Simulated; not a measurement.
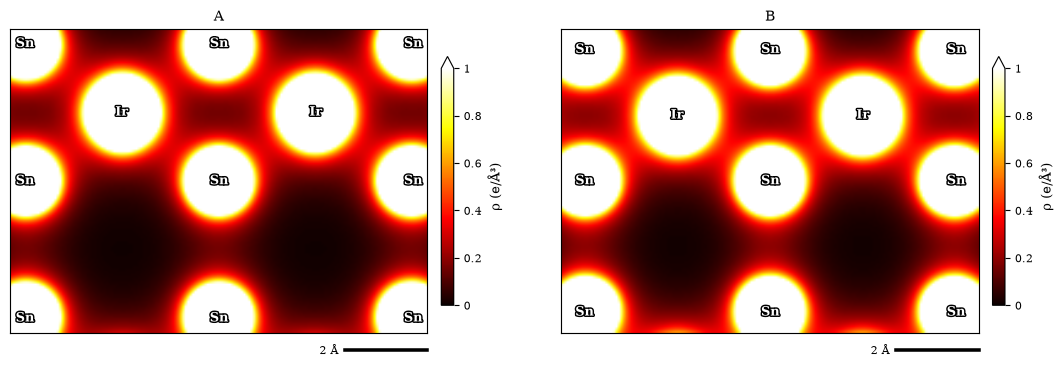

Sn2Ir. The valence pseudo-density of two cells that differ in size, on the (100) plane of each (indices in the axes of the calculation cell), at one length scale and on one colour scale; one has 21.3 and the other 24.3 Å³ an atom.

Theory: DFT PBEsol, scalar-relativistic, plane waves, PAW.

The larger cell:

```
CELL_PARAMETERS angstrom
3.31656 3.31656 0.00000
-3.31656 3.31656 0.00000
0.00000 0.00000 6.63313
ATOMIC_POSITIONS crystal
Sn 0.00000 0.50000 0.75000
Sn 0.50000 0.00000 0.75000
Sn 0.50000 0.00000 0.25000
Sn 0.00000 0.50000 0.25000
Ir 0.00000 0.00000 0.00000
Ir 0.50000 0.50000 0.50000
```

The smaller cell: a = 4.488 Å, b = 4.488 Å, c = 6.347 Å, α = 90.00°, β = 90.00°, γ = 90.00°.

> Which panel shows the smaller cell, and what does the compression change?

Panel B is the smaller cell, by 12 % in volume. From the larger cell to the smaller, Sn–Ir goes from 2.87 to 2.75 Å, and the density at its midpoint from 0.33 to 0.4 e/Å³; the pressure goes from −12 to −0.1 GPa.

Time and hardware: of two timed runs behind this (PBEsol single point; inputs of 6 atoms), the shorter took 58 s of wall time and the longer 65 s, on one thread of Arm Neoverse N1. The hosts were shared with other jobs. The program was a development build.
